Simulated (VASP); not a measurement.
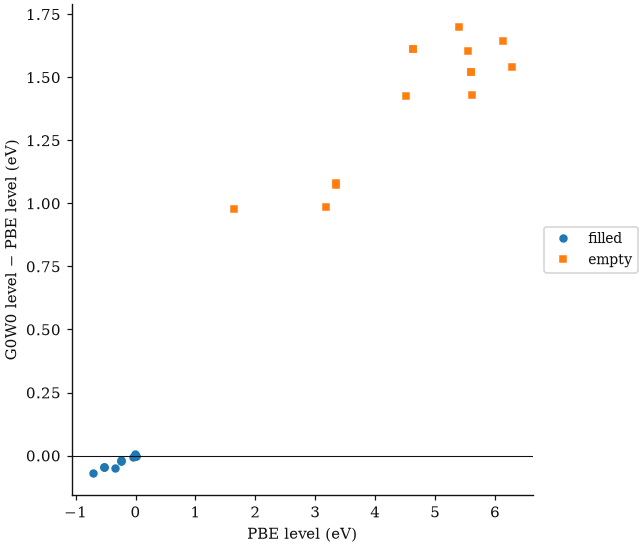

Change of each level from PBE to G0W0 against its PBE energy, both sets counted from their own valence top.

System: antifluorite-type Rb2O, space group Fm-3m, 3 atoms in the primitive cell; cubic a = 6.740 Å. Starting point: PBE, VASP PAW PBE potentials, release 64 (Rb_sv_GW, O_GW), no spin polarisation, no spin-orbit coupling, 3×3×3 k mesh, 450 eV cutoff, Gaussian smearing of 0.01 eV (VASP 6.6.1). Many-body step: G0W0 with cutoff of the response function 150 eV, frequency points 64, empty bands 187 and GW iterations 1.

**What does G0W0 do to the gap?**

Over the k points that were corrected, the smallest gap goes from 1.64 eV in PBE ((0.33, 0.33, 0.00) to Γ) to 2.62 eV in G0W0 ((0.33, 0.33, 0.00) to Γ), a change of +0.98 eV (+60 %).

**What are the quasiparticle weights at the band edges?**

The quasiparticle weight (renormalisation factor) lies between 0.67 and 0.80 for the top filled and first empty levels.

**Is the correction a rigid shift of the empty levels?**

Counted from the valence top, the lowest empty level moves by +0.98 eV at Γ, +0.99 eV at (−0.33, 0.33, 0.00) and +1.07 eV at (0.33, 0.33, 0.00); over the 4 points that were corrected the shifts run from +0.98 to +1.08 eV: a spread of 0.10 eV on a mean of 1.03 eV, so one scissor shift describes this level well.

```
            k point  PBE direct gap (eV)  G0W0 direct gap (eV)
                  Γ                 2.17                  3.19
(−0.33, 0.33, 0.00)                 3.18                  4.16
 (0.33, 0.33, 0.00)                 3.35                  4.42
```

The k mesh is coarse (spacing up to 0.54 Å⁻¹), so the values aren't converged. Bands, screening cutoff and mesh are small and nothing is extrapolated, so the quasiparticle values aren't converged. An odd mesh through Γ misses points on the zone boundary, where band edges often lie.

Cost: the VASP run behind this (3 atoms in its input) took 3.3 min (wall time) on one MPI rank of Intel Xeon Platinum 8488C (Sapphire Rapids). Command: `mpirun -np 1 vasp_std > vasp.out`. The host was shared, so the time is rough.
